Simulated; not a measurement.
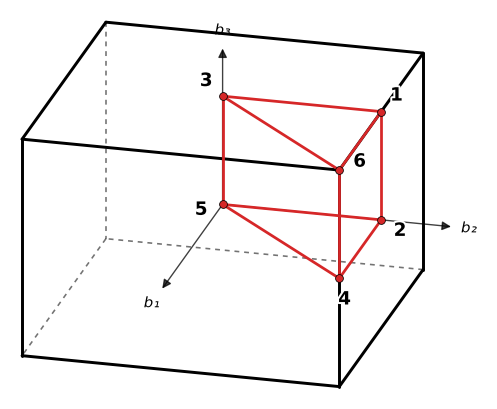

The first Brillouin zone of a primitive tetragonal lattice (tP; extended symbol tP1) is drawn with its special points numbered. Crystal: AlGaN2, the input geometry of an electronic-structure calculation (not necessarily at equilibrium). All values are computed from the atomic coordinates in the standard setting (tolerance 0.002 Å).

a = 3.168 Å, b = 3.168 Å, c = 4.463 Å, α = 90.00°, β = 90.00°, γ = 90.00°.

Labels and path follow the convention of Hinuma et al. (2017), as computed by seekpath; the arrows show the directions of the reciprocal primitive vectors b₁, b₂, b₃, in which coordinates are given.

Which special point is each number?

Answer.
```tsv
no.	label	coordinates
1	R	(0, 1/2, 1/2)
2	X	(0, 1/2, 0)
3	Z	(0, 0, 1/2)
4	M	(1/2, 1/2, 0)
5	Γ	(0, 0, 0)
6	A	(1/2, 1/2, 1/2)
```

A run of the PBE single point behind this (16 atoms in its input) took 0.51 s (wall time) on 4 threads of Arm Neoverse V2, with a peak memory of 0.35 GiB. The host was shared, and the program was a development build.
